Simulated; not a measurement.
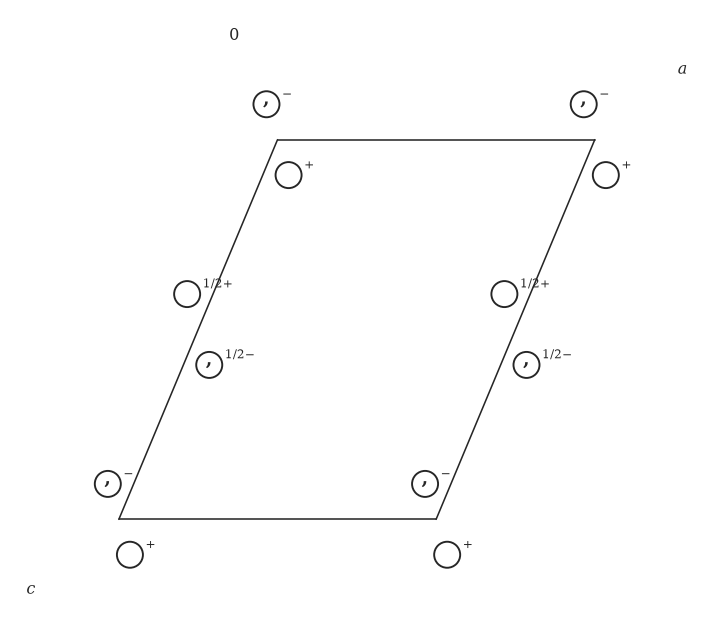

General positions of a space group, projected down b, computed from the operations of a computed or model structure of composition CuP2.

A circle is a general position, a comma marks the mirror image, + and − with a fraction give the height (along the projection axis: ½+ is ½ plus the coordinate, − is its negative), and a split circle stands for two positions above each other.

Question: Which space group is it?

Answer: P2_1/c (No. 14); primitive monoclinic, point group 2/m, 4 general positions a cell.

Question: Write the general positions (in any order).

Answer: x, y, z
−x, −y, −z
−x, y+1/2, −z+1/2
x, −y+1/2, z+1/2

Cost: the PBE single point behind this needed 76 s of wall time on 2 threads of Intel Xeon Platinum 8488C (Sapphire Rapids). Shared host; development build.
